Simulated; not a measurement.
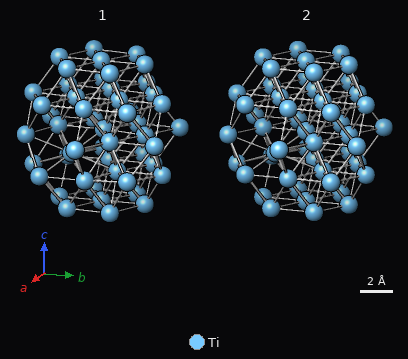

Two geometries of a defect cell of composition Ti (started half-way along a vacancy jump, in the symmetry of that start), drawn at one scale. One is the start of a relaxation, the other its converged end. A ball-and-stick model of the atoms within 5.8 Å of the atom that moves most (axes of the conventional cell (2 times the calculation's cell) (origin shifted)), seen slightly off an axis. Lengths and directions refer to the drawn axes.

Level of theory: DFT PBE, scalar-relativistic, plane waves, PAW. Settings: plane-wave cutoff 420 eV; k-point mesh 3 × 3 × 4; occupations gaussian; smearing width 0.1 eV; no spin polarisation; atoms relaxed in a fixed cell; force threshold 0.02 eV/Å; at most 60 steps.

Which geometry has the lower energy?

Answer. Structure 1 is the relaxed one. The energy falls by 0.463 eV per cell of the calculation in 5 accepted moves (6 points after the start). The largest force component goes from 0.79 to 0.0048 eV/Å. The line search rejected the trial step at point 4 of the run, counted from 0. The largest moves, 0.18 Å, are those of Ti atoms. The cell doesn't change. Among the contacts that change: Ti–Ti 2.528 → 2.704 Å, Ti–Ti 2.938 → 3.111 Å, Ti–Ti 2.878 → 2.740 Å, Ti–Ti 2.938 → 3.075 Å.

Run time: the PBE relaxation behind this (35 atoms in its input) took 8.3 min (wall time) on 4 threads of Intel Xeon at 2.3 GHz, with a peak memory of 2.1 GiB. Launch command: `dft run input.yaml --threads 4 --pin off --max-ram 2560MiB --backend cpu --events-out ev --progress --plain --runs-dir out`. The host was shared with other jobs. The program was a development build.
